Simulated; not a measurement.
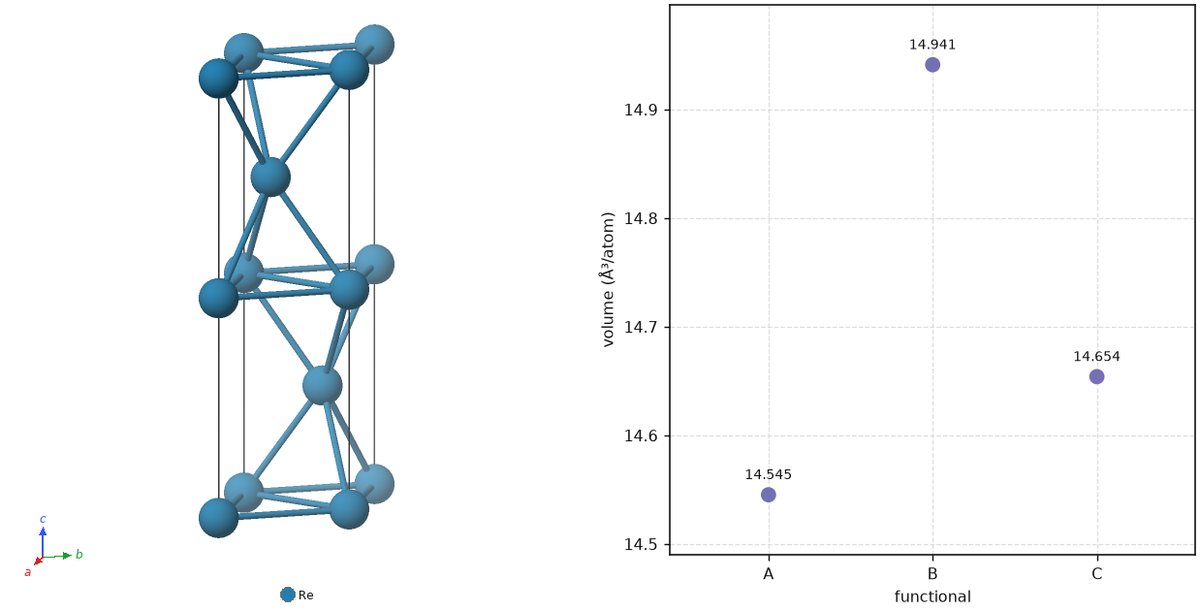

The plot gives the computed volume by functional for Re, space group P6_3/mmc (No. 194). The labels are replaced by letters. In alphabetical order the cases are: PBE; PBE+D3(BJ); PBEsol. The conventional cell is drawn beside the plot.

Starting cell:
```xyz
4
Lattice="2.7664 0.0000 0.0000 -1.3832 2.3958 0.0000 0.0000 0.0000 8.9388" Properties=species:S:1:pos:R:3 pbc="T T T"
Re    0.0000    0.0000    0.0000
Re    0.0000    1.5972    2.2347
Re    0.0000    0.0000    4.4694
Re    1.3832    0.7986    6.7041
```

Calculation: volume and cell lengths of one structure relaxed by several density functionals; plane waves with PAW datasets, Γ-centred k mesh. All runs: no spin polarisation.

| setting | value |
| --- | --- |
| occupations | Gaussian |
| smearing width | 0.1 eV |

The space group named is that of the starting cell.

Question: Which letter stands for which functional?

Answer: A: PBEsol (14.5 Å³/atom); B: PBE (14.9 Å³/atom); C: PBE+D3(BJ) (14.7 Å³/atom).

Time and hardware: 3 of the runs behind this (inputs of 4 atoms) needed 87 s to 1.7 min of wall time each, on one thread of AMD EPYC 7R43 (Zen 3) or Arm Neoverse V1. The hosts were shared, so the times are rough. The program was a development build.
